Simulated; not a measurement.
Single-point calculation, with input and output: CuGe$_{8}$Sb$_{16}$Te$_{32}$ (part 1 of 2)

The run: single-point calculation of CuGe$_{8}$Sb$_{16}$Te$_{32}$ (defect cell, 57 atoms in the cell). Method and program: DFT PBE, scalar-relativistic, plane waves, PAW, spin-polarised.

The structure derives from a Materials Project entry.

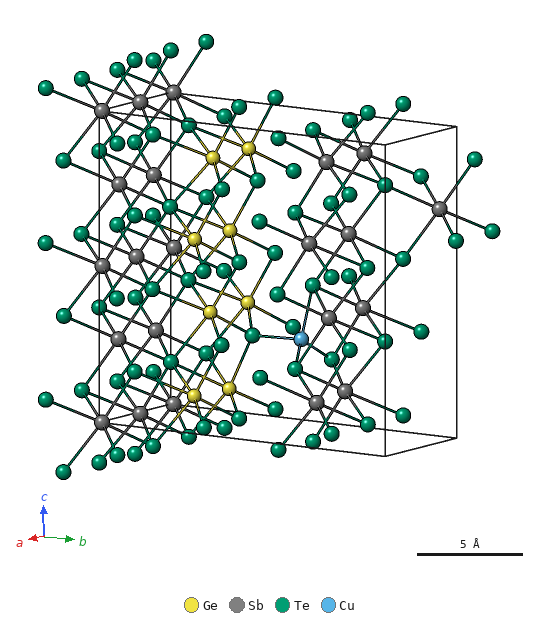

Figure 1. The structure (ball-and-stick view of the cell of the calculation, seen slightly off an axis; bonded neighbours outside the cell are drawn too).

### Input
```yaml
crystal:
  lattice:
    - [8.61892, 0.0, -1.0e-06]
    - [-2.15473, -1.244034, -13.897081]
    - [0.0, 14.928408, -1.0e-06]
  atoms:
    - { symbol: Ge, position: [0.5708034388, 0.2905316571, 0.8550583299] }
    - { symbol: Ge, position: [0.3178722779, 0.2867523195, 0.6064052632] }
    - { symbol: Ge, position: [0.0576875254, 0.284024141, 0.3597436558] }
    - { symbol: Ge, position: [0.8198328254, 0.287079142, 0.1055767439] }
    - { symbol: Ge, position: [0.0695826645, 0.2902921701, 0.8551704723] }
    - { symbol: Ge, position: [0.8181433152, 0.2883407009, 0.6078974516] }
    - { symbol: Ge, position: [0.5785684292, 0.2829504396, 0.3593299693] }
    - { symbol: Ge, position: [0.3177100672, 0.2838941497, 0.0986894287] }
    - { symbol: Sb, position: [0.6768291398, 0.7142616304, 0.8944983401] }
    - { symbol: Sb, position: [0.4298193666, 0.730189301, 0.6510206097] }
    - { symbol: Sb, position: [0.1711151839, 0.7151567194, 0.3963587672] }
    - { symbol: Sb, position: [0.9367261122, 0.7450009645, 0.1406259835] }
    - { symbol: Sb, position: [0.1763416451, 0.7214748762, 0.8941531284] }
    - { symbol: Sb, position: [0.9265318626, 0.7164009627, 0.6474096298] }
    - { symbol: Sb, position: [0.67719667, 0.7227424624, 0.3947571147] }
    - { symbol: Sb, position: [0.4298609193, 0.7174476213, 0.1447398905] }
    - { symbol: Sb, position: [0.2485754009, 0.0028549364, 0.74980883] }
    - { symbol: Sb, position: [0.0032484621, 0.0123531198, 0.5033721272] }
    - { symbol: Sb, position: [0.7486144026, 0.0043858241, 0.2526856952] }
    - { symbol: Sb, position: [0.5064426989, 0.0203378094, 0.0007328328] }
    - { symbol: Sb, position: [0.750261505, 0.0078957063, 0.7500592619] }
    - { symbol: Sb, position: [0.4991307959, 0.0051312124, 0.5028247088] }
    - { symbol: Sb, position: [0.2515674334, 0.0110080674, 0.2521333139] }
    - { symbol: Sb, position: [0.0028601544, 0.0108365639, 0.0011269024] }
    - { symbol: Te, position: [0.3429497882, 0.3895917396, 0.7804772066] }
    - { symbol: Te, position: [0.090826686, 0.3876755809, 0.5329568292] }
    - { symbol: Te, position: [0.8422279842, 0.3881844693, 0.2810682003] }
    - { symbol: Te, position: [0.5937040072, 0.3880326917, 0.0309362959] }
    - { symbol: Te, position: [0.8440274734, 0.3910517698, 0.781761365] }
    - { symbol: Te, position: [0.5911352224, 0.3876451142, 0.5322052685] }
    - { symbol: Te, position: [0.3394814409, 0.3708609585, 0.2810730021] }
    - { symbol: Te, position: [0.0917503117, 0.3892707373, 0.0313994586] }
    - { symbol: Te, position: [0.9027044179, 0.6027256038, 0.9721813707] }
    - { symbol: Te, position: [0.6451703485, 0.5971869285, 0.7174022896] }
    - { symbol: Te, position: [0.3980308873, 0.596404829, 0.4695582459] }
    - { symbol: Te, position: [0.1399933285, 0.5984510439, 0.2168883657] }
    - { symbol: Te, position: [0.3966931986, 0.5972809989, 0.9679688265] }
    - { symbol: Te, position: [0.1526370141, 0.5990761988, 0.7188577795] }
    - { symbol: Te, position: [0.8942410977, 0.5972856423, 0.4696648576] }
    - { symbol: Te, position: [0.6616415979, 0.6007523227, 0.2171855663] }
    - { symbol: Te, position: [0.4647930253, 0.8662806779, 0.8247898806] }
    - { symbol: Te, position: [0.2132874093, 0.8662036222, 0.5733321443] }
    - { symbol: Te, position: [0.9640485233, 0.8675539112, 0.3251185187] }
    - { symbol: Te, position: [0.7096343266, 0.8668118753, 0.0712393926] }
    - { symbol: Te, position: [0.9632923211, 0.8658118432, 0.8235085821] }
    - { symbol: Te, position: [0.7160291495, 0.8666420185, 0.5737114355] }
    - { symbol: Te, position: [0.4625333119, 0.8656575772, 0.3225419256] }
    - { symbol: Te, position: [0.220858552, 0.8685510443, 0.0714056608] }
    - { symbol: Te, position: [0.7846481048, 0.134440164, 0.9256522764] }
    - { symbol: Te, position: [0.5281725363, 0.1298206278, 0.6783460138] }
    - { symbol: Te, position: [0.2814137471, 0.1321213214, 0.4288641024] }
    - { symbol: Te, position: [0.0280587227, 0.1312045891, 0.1787989301] }
    - { symbol: Te, position: [0.2788334948, 0.133249348, 0.9259129371] }
    - { symbol: Te, position: [0.0293922482, 0.132248982, 0.6803427316] }
    - { symbol: Te, position: [0.7788400604, 0.1307211231, 0.4287582299] }
    - { symbol: Te, position: [0.5301267845, 0.1331016017, 0.1807814928] }
    - { symbol: Cu, position: [0.3900543851, 0.5541717868, 0.291295623] }
magnetization:
  spin_polarized: true
basis:
  ecutwfc: 420
  fft_grid_basis: typed
kpoints:
  mp_grid: { grid: [2, 1, 1] }
hamiltonian:
  xc: pbe
  pseudopotentials: { kind: paw }
scf:
  occupations: { method: gaussian, width: 0.05 }
  n_extra_bands: 21
output:
  forces: true
  stress: false
  eigenvalues: true
  bader: false
  write_density: false
  volumetric_format: npy
  populations: true
  band_densities:
    - { e_range: [-0.25, 0.25] }
    - { e_range: [-1.2, 0.0] }
    - { e_range: [0.0, 1.2] }
  dos:
    e_range: [-30, 8]
    de: 0.02
    method: { smearing: { sigma: 0.03, scheme: gaussian } }
    projected: { site_lists: { Cu: [Cu], Ge: [Ge], Sb: [Sb], Te: [Te] } }
checkpoint:
  read: start.run
  write: ck
  compress: false
  write_wavefunctions: false
  write_every: 100000
```

Run on 8 threads of Arm Neoverse V1, 24 GiB of memory available, shared host.

Run as:
```bash
dft run input.yaml --threads 8 --pin off --max-ram 16384MiB --backend cpu --events-out ev --progress --plain --runs-dir out
```

### The program's output
```
Warning: checkpoint.read: spin seed differs: saved b905445c2145…, current 923a76a06a92…; the loaded state replaces the seed-built initial guess (but the starting_ns of a DFT+U solve that opens without the state's occupation matrices), so the run may converge into the producing seed's basin, or, where the symmetry group that follows from this deck's starting moments and starting_ns does not hold the saved magnetisation, lose that magnetisation at its first build. Where atoms have moved since the state was saved, this difference can also decide whether moments are moved with them. A self-consistent run of this deck without the state starts from its starting moments and, under a DFT+U term, its starting_ns
scf.n_extra_bands = 21 over 442 filled bands (N_el = 883.0): the run solves 463 bands
Engine: dft, aarch64-unknown-linux-gnu
Pseudopotentials: kind: paw
Pseudopotential: Ge, paw, valence charge 14, recommended cutoff 420 eV (normal), Ge.paw
Pseudopotential: Sb, paw, valence charge 15, recommended cutoff 420 eV (normal), Sb.paw
Pseudopotential: Te, paw, valence charge 16, recommended cutoff 420 eV (normal), Te.paw
Pseudopotential: Cu, paw, valence charge 19, recommended cutoff 420 eV (normal), Cu.paw
Functional definition: PBE
  parameter kappa = 0.804
  parameter beta = 0.06672455060314922
  exchange = pbe_x(kappa = kappa, mu = beta*pi^2/3)
  correlation = pbe_c(beta = beta)
Crystal: 57 atoms, lattice volume = 1788.092 Å³
Basis set: ecut = 420 eV, 34933 PW (Γ), exchange–correlation on 120×192×200 points (8 copies of the dense FFT grid, shifted against one another)
Bands: 463, of which v1, the nominal top of the filled ones, is band 442 counted from 1 (441 counted from 0)
Symmetry: 1 space group operations
Space group: P1 (ITA 1), of the structure as read, at distance tolerance 1.2e-4 Å
k-points: 2
Non-local potential: Ge, projectors of the file, l = 0: 2, l = 1: 2, l = 2: 3, l = 3: 1
Non-local potential: Sb, projectors of the file, l = 0: 2, l = 1: 2, l = 2: 2, l = 3: 2
Non-local potential: Te, projectors of the file, l = 0: 2, l = 1: 2, l = 2: 2, l = 3: 2
Non-local potential: Cu, projectors of the file, l = 0: 3, l = 1: 2, l = 2: 3, l = 3: 1
PAW form: soft (Blöchl's): semilocal exchange-correlation on the pseudo side does not see the compensation charge
PAW one-centre angular grid: Ge, 590 points (default); XC on 64 Gauss nodes
PAW one-centre angular grid: Sb, 590 points (default); XC on 64 Gauss nodes
PAW one-centre angular grid: Te, 590 points (default); XC on 64 Gauss nodes
PAW one-centre angular grid: Cu, 590 points (default); XC on 64 Gauss nodes
Initial density: read from a saved state, or passed on in memory by an earlier SCF of this step, an earlier step, the calling program or the single point that the run made first
Stability of the state it starts from, as read at its close in the collinear treatment: not read negative (Ritz values of 1 − χ₀K, real part plus size of imaginary part, from 0.81 to 0.83, by its mixing steps under no symmetry); its run was given moments
Initial wavefunctions: pseudopotential atomic-orbital guess
Functional: x = pbe(κ = 0.804, μ = 0.2195149727645171), c = pbe(β = 0.06672455060314922)
iter 1 solved again at ethr=1.24e-7 eV; its pass at ethr=3.10e-3 eV (dr2=1.09e-3 eV) is discarded
SCF iter   1: F=—  HF=-368100.723763 eV  |F-HF|=—  |Δ(HF+E_count)|=         —  Δρ=8.70e-7 (↑7.18e-7 ↓8.70e-7)  dr2=4.80e-8  dr2_m=1.61e-10  M=0.000 μB ∫|m|=0.000 μB  β_m=0.30  ethr=1.24e-7  ⟨swp⟩=4.0  Hψ=13118  notcnv=0
eigensolver tolerance schedule: the retry pair's looser diagonalisation over-reported the residual by 22744.52 of it (diagonalisation noise at 9.74 of the residual, at the tolerance the schedule requests for it); recorded, not acted on — ethr = c·dr2/N_el stays at c = 1.0e-1
preconditioner: auto → Resta (q_TF=auto, 2.426 Å⁻¹)  ε∞=7.1  [insulator: Δε(μ)=0.160 eV  Ē_g=6.336 eV  σ=0.050 eV  W_gap=0.98  n_scr=434 (ndim 8)  ℏωp=15.6 eV  f_vac=0.018  D(μ)=2.01/eV (n_scr^D=2)  ε∞_Penn≈7.1]
spin=Collinear: Resta preconditioning applied to the charge; magnetization (m = ρ↑ − ρ↓) channel mixes plain (no charge-response kernel on spin).
SCF iter   2: F=—  HF=-368100.723482 eV  |F-HF|=—  |Δ(HF+E_count)|=   2.81e-4  Δρ=4.47e-7 (↑4.47e-7 ↓3.23e-7)  dr2=1.06e-8  dr2_m=1.01e-10  M=-0.000 μB ∫|m|=0.000 μB  β_m=0.26  ethr=5.43e-12  ⟨swp⟩=8.5  Hψ=9946  notcnv=0
SCF iter   3: F=-368100.723482 eV  HF=-368100.723482 eV  |F-HF|=8.15e-10  |Δ(HF+E_count)|=   1.34e-9  Δρ=1.73e-7 (↑1.70e-7 ↓1.73e-7)  dr2=3.47e-9  dr2_m=7.84e-11  M=-0.000 μB ∫|m|=0.000 μB  ethr=1.20e-12  ⟨swp⟩=1.0  Hψ=5494  notcnv=0
SCF 1 converged in 3 iterations: F = -368100.723482 eV  dr2 = 3.47e-9
  greatest PAW one-centre occupation: 1.000 electrons in one spin orbital (limit 2), on the Cu atom at site 56 (counted from 0), in its partial waves of l = 0
NSCF: frozen V_eff on 2 k-points
SCF converged after 3 iterations
Magnetization: -0.0000 μB (441.5000 up, 441.5000 down)
Absolute magnetization: 0.0000 μB (∫|ρ↑−ρ↓|, with the PAW one-centre terms)
Spin contamination: 0.0000 ħ² per cell (⟨S²⟩ above its minimum at these occupations)
Per-site moments (μB) at R_I (Å): [(-7.5301847161528e-9, 1.167481179784709), (-4.665955245571536e-9, 1.170879061629046), (3.8140472619452923e-8, 1.1750748647086948), (-1.4897126757219215e-8, 1.1703521855453085), (-6.130192339602508e-9, 1.1687146395426855), (-3.731549441169921e-9, 1.1676284388085583), (2.561867602564822e-8, 1.1675788080659733), (1.0680389410614531e-8, 1.1694704898344042), (2.9666915634114368e-8, 1.2279928306673358), (2.8993014196283547e-7, 1.2470795877995058), (-2.630952595420281e-7, 1.2216065283541273), (4.3305680638566294e-7, 1.2458111998124386), (9.17539495078672e-9, 1.2283275483674667), (-2.8417196304446672e-8, 1.228484769457978), (2.977603471366967e-7, 1.2468256088603515), (3.8118097839479415e-7, 1.2365865707280785), (1.406263017829582e-8, 1.2496045178988087), (-2.9860855972367964e-8, 1.233247815630042), (-4.202876238173054e-8, 1.2504943170863867), (3.394063097221334e-8, 1.219494222565578), (-4.9206185618902014e-8, 1.2365403560196742), (4.6298646024493516e-8, 1.2429805567030858), (-4.408273318970467e-8, 1.23270345630904), (3.914949853590787e-8, 1.2369780405122082), (3.50326896556258e-8, 1.1687146395426855), (-3.120714239282579e-8, 1.1676284388085583), (-4.733662804208361e-8, 1.1675788080659733), (1.2879953070660198e-8, 1.1694704898344042), (-1.1501149515677188e-8, 1.167481179784709), (2.0992354005827614e-8, 1.170879061629046), (-2.8987698238963956e-7, 1.0514337623964556), (-2.99805964273667e-8, 1.1703521855453085), (-9.86527491501616e-8, 1.2283275483674667), (-6.3549560287755395e-9, 1.228484769457978), (-9.380657208457405e-7, 1.103000400407468), (-8.612507628300796e-7, 1.0759373926810087), (-1.2391740484156174e-8, 1.2279928306673358), (-5.971294370616302e-8, 1.2355180134369834), (4.0823939606996126e-7, 1.2216065283541273), (-3.1370358109252694e-7, 1.0752016945429845), (5.195250979690385e-8, 1.2685041055941588), (9.65721929140884e-8, 1.283421801519527), (1.362295008852383e-7, 1.28276286259386), (1.2827677739363427e-9, 1.2513637029511824), (-2.2367433433661414e-8, 1.2993895282695376), (-1.6099693379839236e-8, 1.297226345293948), (4.413604856083537e-8, 1.2971859912405619), (-3.3809659361418156e-8, 1.2458111998124386), (9.569849349797873e-8, 1.219494222565578), (1.4276357455008812e-8, 1.2429805567030858), (4.8613528656491605e-8, 1.233247815630042), (7.904584794285154e-8, 1.241825028441886), (9.185400636756642e-8, 1.2309842412988883), (-3.37454422991534e-10, 1.2365403560196742), (-2.3906793697820477e-8, 1.2436027463696715), (1.517273672359532e-7, 1.23270345630904), (-8.600949439909417e-7, 1.0514337623964556)]
Free energy (F): -368100.723482 eV
Harris-Foulkes:  -368100.723482 eV  (|F-HF|=8.15e-10)
Internal energy: -368100.720967 eV  (E = F + TS)
E sigma→0 (E₀):  -368100.722224 eV
Entropy (-TS):   -0.002515 eV (-0.044 meV/atom)
Fermi energy:    9.273592 eV
--- Per-component energies (eV) ---
  E_band       = -12979.678198
  E_kinetic    = 10232.157959
  E_local      = -93255.924333  (includes V_loc(G=0)·N_el)
  E_nonlocal   = -441.075659
  E_hartree    = 49444.956420
  E_xc         = -6873.211749
  E_vxc        = -5483.237001  (∫ρ·V_xc dr)
  E_paw        = -240164.981876  (= ΣΔE_a)
  E_vpaw       = -22921.497457  (= ΣTr[D̂ρ^β])
  E_aug_tail   = -0.003090  (compensation charges beyond the density's cutoff)
  E_ewald      = -87042.638639
  E_smearing   = -0.002515  (= −TS)
  E_closure    = -0.000000  (closes the sum)
  Σ components = -368100.723482   (vs F -368100.723482, Δ=0.00e0)
--- Forces (eV/Å), atoms counted from 1 ---
  atom   1  Ge    -0.00348942    -0.00403025    -0.00364458
  atom   2  Ge    -0.00456167    -0.01025706    -0.00177306
  atom   3  Ge     0.00249822     0.00863873     0.01305446
  atom   4  Ge     0.00473068    -0.00108889    -0.00016027
  atom   5  Ge    -0.00174465    -0.00578890    -0.00151212
  atom   6  Ge    -0.00540170     0.00365754     0.00439242
  atom   7  Ge     0.00882764    -0.00272935     0.00614928
  atom   8  Ge     0.00341433     0.00643915    -0.00506492
  atom   9  Sb     0.00533168     0.01021605    -0.01369699
  atom  10  Sb     0.00016409    -0.01001780     0.00837711
  atom  11  Sb     0.04244219    -0.01813217     0.01978994
  atom  12  Sb    -0.03096323     0.00990809     0.01778063
  atom  13  Sb    -0.00871398     0.01110003     0.01063111
  atom  14  Sb    -0.00231826    -0.01589420     0.00027811
  atom  15  Sb    -0.01881436     0.02794529     0.03016305
  atom  16  Sb    -0.00768792     0.00710519     0.01077067
  atom  17  Sb    -0.00573532    -0.00928156    -0.02628654
  atom  18  Sb    -0.00683067     0.00196684    -0.01287399
  atom  19  Sb    -0.00450539     0.00418978    -0.02055026
  atom  20  Sb     0.00176836     0.00634038     0.00472008
  atom  21  Sb     0.01405337    -0.01366443     0.01534096
  atom  22  Sb     0.01180943    -0.01907566    -0.00028381
  atom  23  Sb     0.00121681     0.01601026     0.02937808
  atom  24  Sb    -0.00317411    -0.00022307     0.03915097
  atom  25  Te     0.00411125     0.00557317     0.00151245
  atom  26  Te     0.01088304    -0.00308899    -0.00247500
  atom  27  Te    -0.00349788    -0.00151286    -0.00535266
  atom  28  Te    -0.00272713    -0.00138523     0.00177502
  atom  29  Te    -0.00078385     0.00066965    -0.00200054
  atom  30  Te     0.00379502     0.00433738     0.00206817
  atom  31  Te    -0.00585434     0.00021342    -0.02642250
  atom  32  Te    -0.00153126    -0.00277695     0.00517249
  atom  33  Te    -0.00000302    -0.00946824     0.00242759
  atom  34  Te    -0.00142811    -0.00080119     0.00651340
  atom  35  Te     0.00623676    -0.01400635    -0.03598641
  atom  36  Te    -0.00972397     0.00330444    -0.02142726
  atom  37  Te     0.00224269    -0.00065167     0.00206582
  atom  38  Te     0.00376441    -0.00341563     0.00291198
  atom  39  Te    -0.00027286    -0.01054115    -0.01811305
  atom  40  Te     0.00495627     0.00355658     0.00178531
  atom  41  Te     0.00513790     0.00283737     0.00071452
  atom  42  Te    -0.00948143    -0.01750611    -0.00017937
  atom  43  Te     0.01464139     0.01183731    -0.00284377
  atom  44  Te     0.00955569    -0.00644212    -0.01033580
  atom  45  Te    -0.00553948     0.00501760    -0.00060131
  atom  46  Te     0.00446302    -0.01707403     0.00641037
  atom  47  Te    -0.01171730     0.01558757     0.00475484
  atom  48  Te     0.00799057    -0.00699699    -0.00790895
  atom  49  Te    -0.00593213     0.00814114    -0.01983959
  atom  50  Te    -0.00113289     0.00168572    -0.00731999
  atom  51  Te    -0.00651850     0.01544277     0.01130835
  atom  52  Te    -0.01013359    -0.00052815    -0.01897541
  atom  53  Te     0.00078424     0.00240165    -0.01107058
  atom  54  Te     0.00216182    -0.00710212     0.00985787
  atom  55  Te     0.00062322     0.00587203     0.01450863
  atom  56  Te     0.00319048    -0.00319340    -0.01385310
```

Timing: the run behind this (57 atoms in its input, 3 SCF iterations) took 14 min of wall time on 8 threads of Arm Neoverse V1. The machine was shared, and the program was a development build.
